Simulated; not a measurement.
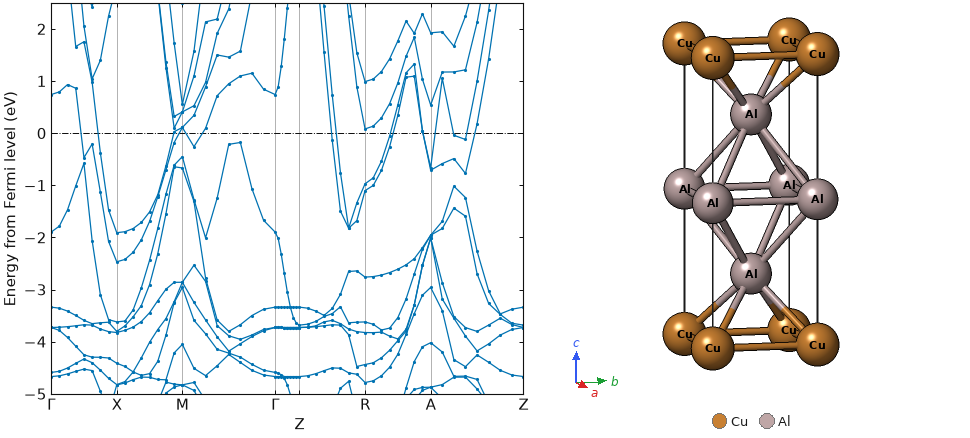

Band structure of CuAl₃, space group P4/mmm, 4 atoms in the cell (a = 2.778 Å, c = 7.513 Å (tetragonal axes)), beside the structure. Method: r2SCAN, all-electron LAPW, no spin polarisation, no spin-orbit coupling, 10×10×4 k mesh, Fermi-Dirac smearing of 0.05 eV. Energies are counted from the Fermi level. The path runs straight from each named point to the next.

A metal: bands cross the Fermi level along this path. At R the nearest levels lie 0.97 eV below and 0.08 eV above the Fermi level.

The cell comes from a database of computed structures, and whether it is the stable form of this composition wasn't checked. Bands are joined in order of energy, so crossings between the computed points show as kinks or gaps.

Time and hardware: the r2SCAN band structure behind this (4 atoms in its input) took 16 s of wall time on 2 threads of Arm Neoverse V2, with a peak memory of 0.5 GiB. The host was shared, and the program was a development build.
